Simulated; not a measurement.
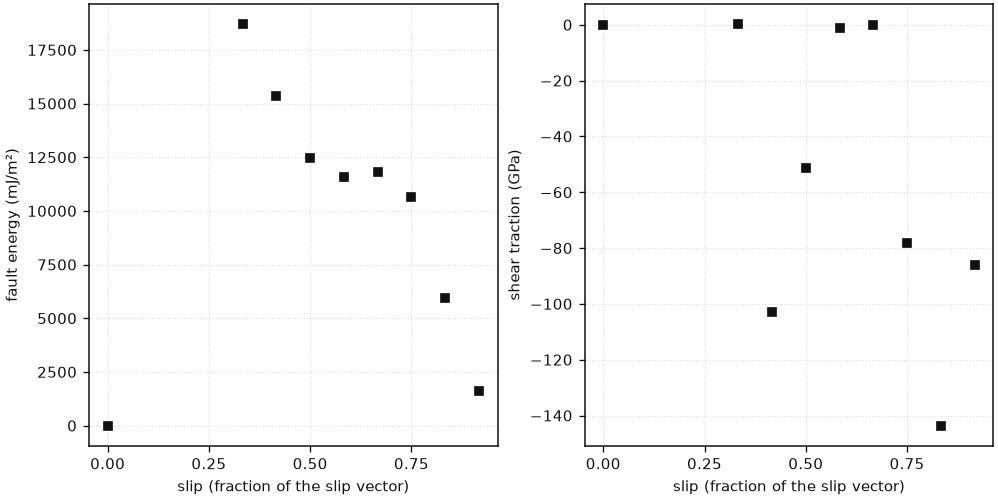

Plotted: fault energy and shear traction against slip for C, space group Fd-3m (No. 227).

Structure:
```yaml
crystal:
  lattice:
    - [1.78014, -1.78014, 0.00000]
    - [1.78014, 0.00000, -1.78014]
    - [7.12057, 7.12057, 7.12057]
  atoms:
    - { symbol: C, position: [0.66667, 0.66667, 0.27087] }
    - { symbol: C, position: [0.00000, 0.00000, 0.10420] }
    - { symbol: C, position: [0.33333, 0.33333, 0.43753] }
    - { symbol: C, position: [0.66667, 0.66667, 0.77087] }
    - { symbol: C, position: [0.00000, 0.00000, 0.60420] }
    - { symbol: C, position: [0.33333, 0.33333, 0.93753] }
    - { symbol: C, position: [0.66667, 0.66667, 0.39587] }
    - { symbol: C, position: [0.00000, 0.00000, 0.22920] }
    - { symbol: C, position: [0.33333, 0.33333, 0.56253] }
    - { symbol: C, position: [0.66667, 0.66667, 0.89587] }
    - { symbol: C, position: [0.00000, 0.00000, 0.72920] }
    - { symbol: C, position: [0.33333, 0.33333, 0.06253] }
```

Calculation: rigid slide of a crystal across a plane by tilting cell vector c, one fault a cell, unrelaxed, by plane-wave density functional theory with PAW datasets, free energies less that of the undisturbed cell; scalar-relativistic. Level: r2SCAN, no spin polarisation.

- wave cutoff: 500 eV
- k mesh: 10×10×2
- occupations: Gaussian
- smearing width: 0.05 eV
- k shift: (0, 0, 0) (mesh steps)
- start: relaxed
- height of the cut: 0 (fraction of cell vector c)
- slip vector: (1, 1) (multiples of cell vectors a and b)

The points at slip 0.0833, 0.1667 and 0.2500 are left out of the plot. What values does the calculation give there?

```json
{"slip (fraction of the slip vector)": "0.0833", "fault energy (mJ/m²)": "1715.0", "shear traction (GPa)": "95"}
{"slip (fraction of the slip vector)": "0.1667", "fault energy (mJ/m²)": "6713.3", "shear traction (GPa)": "174"}
{"slip (fraction of the slip vector)": "0.2500", "fault energy (mJ/m²)": "13645.9", "shear traction (GPa)": "193"}
```

Limits of the calculation: gap closes along the scan on a mesh chosen for the insulator.

Time and hardware: 12 of the runs behind this (r2SCAN single point; inputs of 12 atoms) took 5.7 to 16 s of wall time each (median 11 s), on 2 threads of Arm Neoverse V1. Launch command: `dft run input.yaml --threads 2 --pin off --max-ram 5120MiB --backend cpu --events-out ev --progress --plain --runs-dir out`. The hosts were shared, so the times are rough. The program was a development build.
